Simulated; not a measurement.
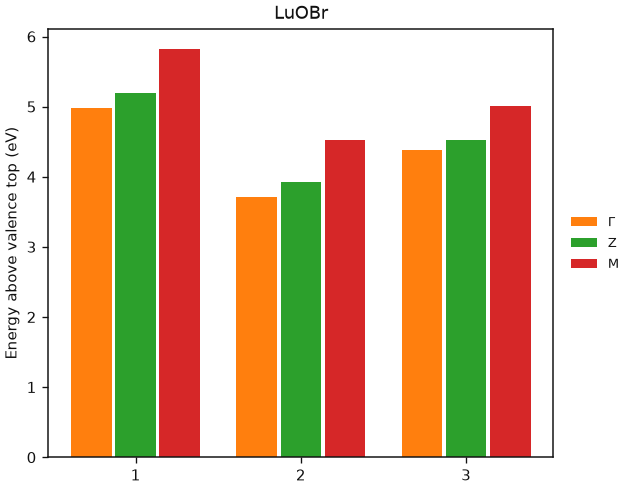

Lowest conduction level at each named k point, counted from the valence-band top at Γ, by several methods on one cell of LuOBr, space group P4/nmm, 6 atoms in the cell, relaxed with r2SCAN+rVV10, then under +5.79 % hydrostatic strain; a = 3.960 Å, c = 8.772 Å (tetragonal axes). All runs are without spin-orbit coupling and carry no moments. The names follow the standardised cell of this lattice; in reduced coordinates of the cell that was run, Z is (0, 0, 0.5) and M is (0.5, 0.5, 0).

> Which column is which method? They are PBE, r2SCAN and HSE06.

1 is HSE06; 2 is PBE; 3 is r2SCAN.

| method | program | Γ (eV) | Z (eV) | M (eV) |
| --- | --- | --- | --- | --- |
| PBE | unnamed code | 3.71 | 3.92 | 4.52 |
| r2SCAN | unnamed code | 4.38 | 4.53 | 5.01 |
| HSE06 | unnamed code | 4.98 | 5.20 | 5.82 |

> Does HSE06 shift these levels rigidly from PBE?

The shifts are +1.27 eV at Γ, +1.28 eV at Z and +1.30 eV at M, and at points that aren't plotted +1.38 eV (X), +1.36 eV (R) and +1.29 eV (A): over the named points that both runs hold, a spread of 0.11 eV on a mean of 1.31 eV, so one shift describes them well.

Settings. PBE: built-in PAW set, 8×8×4 k mesh, 420 eV cutoff, Fermi-Dirac smearing of 0.02 eV. r2SCAN: built-in PAW set, 8×8×4 k mesh, 500 eV cutoff, fixed occupations. HSE06: built-in PAW set, 4×4×2 k mesh, 420 eV cutoff, fixed occupations.

Spin-orbit coupling is left out, which matters for Lu and Br. LDA, GGA and most meta-GGA functionals understate gaps. PBE and r2SCAN: semilocal functionals put the filled 4f levels of Lu too high. r2SCAN and HSE06: the PAW data sets were made with another functional. The names follow the standardised cell of this lattice; in reduced coordinates of the cell that was run, X is (0, 0.5, 0), R is (0, 0.5, 0.5) and A is (0.5, 0.5, 0.5).

Wall times with 6 atoms in the input: PBE single point, 6.3 s; r2SCAN single point, 12 s; HSE06 single point, 63 s. They ran on 4 threads of Arm Neoverse V2. Launch command: `dft run input.yaml --threads 4 --pin off --max-ram 4608MiB --backend cpu --events-out ev --progress --plain --runs-dir out`. This isn't a like-for-like benchmark. The hosts were shared with other jobs. The program was a development build.
